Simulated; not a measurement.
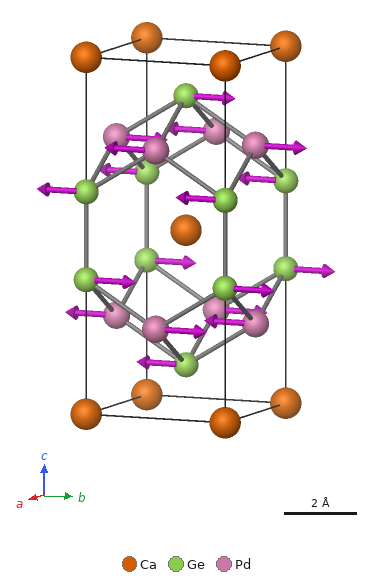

One vibrational mode of solid CaGe2Pd2 at the zone centre. Displacements are drawn as purple arrows; their common scale and sign are arbitrary. Style: ball-and-stick. Shown: the conventional cell (2 times the calculation's cell), slightly off an axis. Lengths and directions refer to the drawn axes. Only the shorter bonds are drawn.

Level of theory: DFT PBEsol, scalar-relativistic, plane waves, PAW.

Input
```yaml
crystal:
  lattice:
    - [-2.1303454, 2.1303454, 5.0659974358]
    - [2.1303454, -2.1303454, 5.0659974358]
    - [2.1303454, 2.1303454, -5.0659974358]
  atoms:
    - { symbol: Ca, position: [0.0, 0.0, 0.0] }
    - { symbol: Ge, position: [0.3768941179, 0.3768941179, 0.0] }
    - { symbol: Ge, position: [0.6231058821, 0.6231058821, 0.0] }
    - { symbol: Pd, position: [0.75, 0.25, 0.5] }
    - { symbol: Pd, position: [0.25, 0.75, 0.5] }
basis:
  ecutwfc: 420
kpoints:
  mp_grid: { grid: [12, 12, 12] }
hamiltonian:
  xc: pbesol
scf:
  occupations: { method: fermi_dirac, width: 0.15 }
output:
  eigenvalues: true
phonons:
  method: dfpt
  eigenvectors: true
```

Run as
```bash
dft run input.yaml --threads 2 --pin off --max-ram 7168MiB --backend cpu --events-out ev --progress --plain --runs-dir out
```

The frequencies depend somewhat on the k-mesh and the smearing.

**What mode is this, and where does it lie in the spectrum?**

This is the E_g mode (doubly degenerate; one member of the set is drawn) at 80 cm⁻¹, the lowest optical level, Raman-active by symmetry. The Ca atoms stay at rest; all motion is along b; atoms of one kind move against one another, with no net shift of any sublattice; the kinetic energy is shared as Pd 61 %, Ge 39 %.

Run time: the PBEsol phonon run behind this needed 7.6 min on 2 threads of Intel Xeon Platinum 8223CL (Skylake/Cascade Lake), with a peak memory of 3.4 GiB. The host was shared, so the time is rough. The program was a development build.
